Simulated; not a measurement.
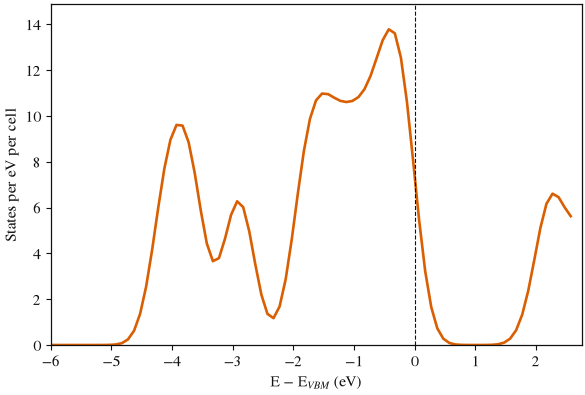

Density of states. Energies are counted from the top of the valence band. The DOS curve is built from the levels of the k mesh with Gaussians 0.55 eV wide, which also blur the band edges; ripples of that width can come from the mesh.

The material is PI3, space group P6_3, 8 atoms in the cell, relaxed with r2SCAN+rVV10; a = 7.068 Å, c = 7.289 Å (hexagonal axes).

Method: PBE, built-in PAW set, no spin polarisation, no spin-orbit coupling, 6×6×4 k mesh, 420 eV cutoff, Fermi-Dirac smearing of 0.02 eV.

Q: Is there a gap at the Fermi level, and how wide?

A: There is a gap; over the k points computed it is 1.92 eV.

Q: Where is the tallest peak of the filled states in the window?

A: Within the window shown, the tallest peak of the filled states lies 0.4 eV under the valence-band top, at about 14 states per eV and cell.

Spin-orbit coupling is left out, which matters for I. LDA, GGA and most meta-GGA functionals understate gaps. The cell comes from a database of computed structures, and whether it is the stable form of this composition wasn't checked.

Time and hardware: the PBE band structure behind this (8 atoms in its input) took 39 s of wall time on 4 threads of Arm Neoverse V1. Launch command: `dft run input.yaml --threads 4 --pin off --max-ram 5529MiB --backend cpu --events-out ev --progress --plain --runs-dir out`. The host was shared with other jobs. The program was a development build.
